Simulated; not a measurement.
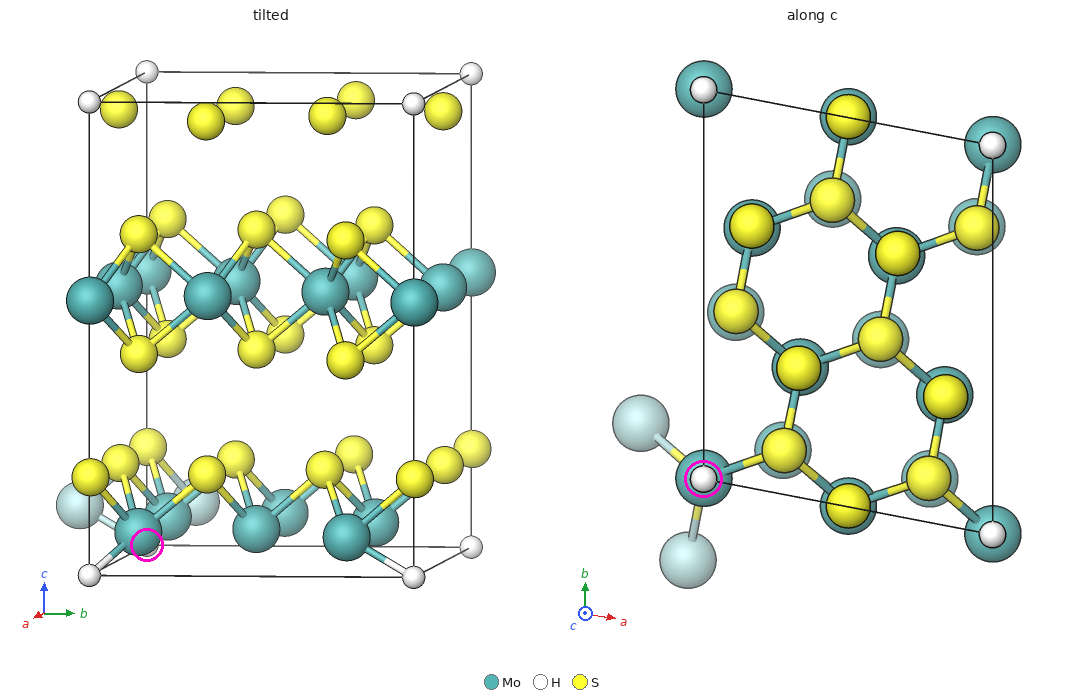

Crystal structure, ball-and-stick style, seen slightly off an axis and along the c axis. The frame is the cell (the run's own, in a reduced setting); atoms at its boundary are shown with their periodic copies. The neighbours of the ringed atom that lie outside the box are added in fainter colours.

Cell parameters: a = 6.34 Å, b = 8.38 Å, c = 12.32 Å, α = 90.00°, β = 90.00°, γ = 100.89°.

The composition is Mo$_{12}$HS$_{23}$.

Question: Describe the coordination of S.

Answer: Three Mo in a trigonal pyramidal arrangement at about 2.4 Å.

Question: What is the topology of the bonding, in broad terms?

Answer: The contacts within bonding distance build MoS2 and Mo6HS11 layers parallel to (001).

It derives from a structure as deposited in the Crystallography Open Database, repeated into a supercell with a point defect put in. The atoms were relaxed in a fixed cell with DFT, PBE, plane-wave PAW, scalar-relativistic.

Cost: the run behind this (36 atoms in its input) took 6.5 min of wall time on 4 threads of Arm Neoverse V1, with a peak memory of 3.5 GiB. The host was shared with other jobs. The program was a development build.
